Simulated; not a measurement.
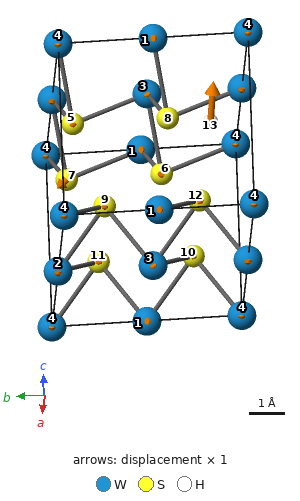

A relaxation of a defect cell of composition HW4S8 (cell charge −1). The starting structure is drawn; orange arrows show the displacements, at their true length.

A ball-and-stick model of the cell of the calculation, reduced to other axes, seen from a free direction. Lengths and directions refer to the drawn axes.

Case: H interstitial, charge -1, atoms relaxed.

All numbers below come from DFT PBE, scalar-relativistic, plane waves, PAW.

The input:
```yaml
crystal:
  lattice:
    - [3.187747326, -5.5213403304, 0.0]
    - [-3.187747326, -5.5213403304, 0.0]
    - [0.0, -3.6808935536, -7.4744493696]
  atoms:
    - { symbol: W, position: [0.5006774491, 0.5006774491, 0.9979676527] }
    - { symbol: W, position: [0.0006774491, 0.5006774491, 0.9979676527] }
    - { symbol: W, position: [0.5006774491, 0.0006774491, 0.9979676527] }
    - { symbol: W, position: [0.0006774491, 0.0006774491, 0.9979676527] }
    - { symbol: S, position: [0.9040742703, 0.9040742703, 0.7877771891] }
    - { symbol: S, position: [0.4040742703, 0.9040742703, 0.7877771891] }
    - { symbol: S, position: [0.9040742703, 0.4040742703, 0.7877771891] }
    - { symbol: S, position: [0.4040742703, 0.4040742703, 0.7877771891] }
    - { symbol: S, position: [0.7639482806, 0.7639482806, 0.2081551582] }
    - { symbol: S, position: [0.2639482806, 0.7639482806, 0.2081551582] }
    - { symbol: S, position: [0.7639482806, 0.2639482806, 0.2081551582] }
    - { symbol: S, position: [0.2639482806, 0.2639482806, 0.2081551582] }
    - { symbol: H, position: [0.2100746094, 0.2228536859, 0.524172491] }
total_charge: -1
basis:
  ecutwfc: 420
  xc_grid: 2
kpoints:
  mp_grid: { grid: [3, 3, 3], shift: [0.0, 0.0, 0.0] }
hamiltonian:
  xc: pbe
scf:
  occupations: { method: gaussian, width: 0.02 }
output:
  forces: true
  stress: false
  eigenvalues: true
  write_density: true
  write_potential: true
  elf: true
  volumetric_format: npy
relax:
  adjacent_minimum: "off"
  f_tol: 0.02
  max_steps: 60
```

Command:
```bash
dft run input.yaml --threads 4 --pin off --max-ram 10240MiB --backend cpu --events-out ev --progress --plain --runs-dir out
```

> What happened in the run?

The largest move is that of H13, 1.23 Å along [−2 0 1]. By element the largest moves are H 1.23 Å, S 0.39 Å, W 0.16 Å. The lattice vectors keep their values. Among the contacts that change: S7–H13 2.525 → 1.449 Å, W1–S7 2.420 → 2.897 Å, W2–W4 3.188 → 3.275 Å, W2–W4 (another image) 3.188 → 3.101 Å. New near contacts form, among them: S7–H13 (2.52 → 1.45 Å). Among the angles between lasting bonds that change: W1–S7–W2 82.4° → 72.9°, S7–W4–S11 81.0° → 88.8°, S7–W4–S9 135.3° → 141.7°. The energy falls by 0.659 eV per cell of the calculation in 13 accepted moves (14 points after the start). Largest force component: 0.68 eV/Å at the start, 0.0034 eV/Å at the end. The line search rejected the trial step at point 10 of the run, counted from 0. Cost: 54 s on 4 threads of Intel(R) Xeon(R) 6975P-C (Granite Rapids), with other jobs on the host, peak memory 0.85 GiB.

Limits of the set-up: the periodic images lie only 6.4 Å apart, so the values are limited by the cell's size; the cell is charged, on a uniform background, and energies carry no finite-size correction.
